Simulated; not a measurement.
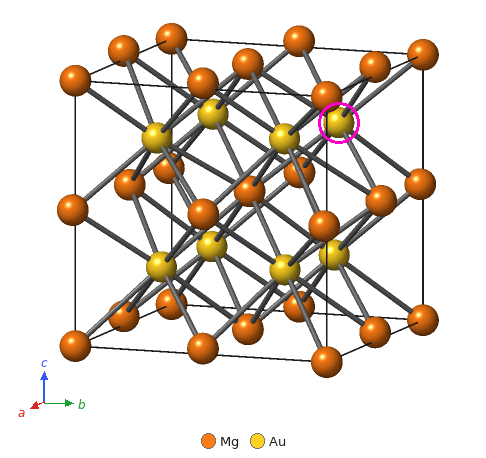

The crystal in a ball-and-stick representation, seen slightly off an axis. Lines trace the edges of the unit cell.

The composition is MgAu.

### What pseudo-symmetry does the cell have?

It is a distorted form of a primitive cubic structure, space group Pm-3m (No. 221) within 0.45 Å: caesium chloride (CsCl, B2) type.

### Name the atom inside the ring and give its neighbours.

It is a gold atom, bonded to eight Mg in a distorted cubic arrangement.

The initial geometry was a structure as deposited in the Crystallography Open Database. The cell is a frame of a molecular-dynamics run on it. An electronic-structure calculation with the program was run on it.

At this level of theory the cell isn't at rest (forces up to 0.8 eV/Å), so its distances can differ from those at equilibrium, the more so the softer the solid.
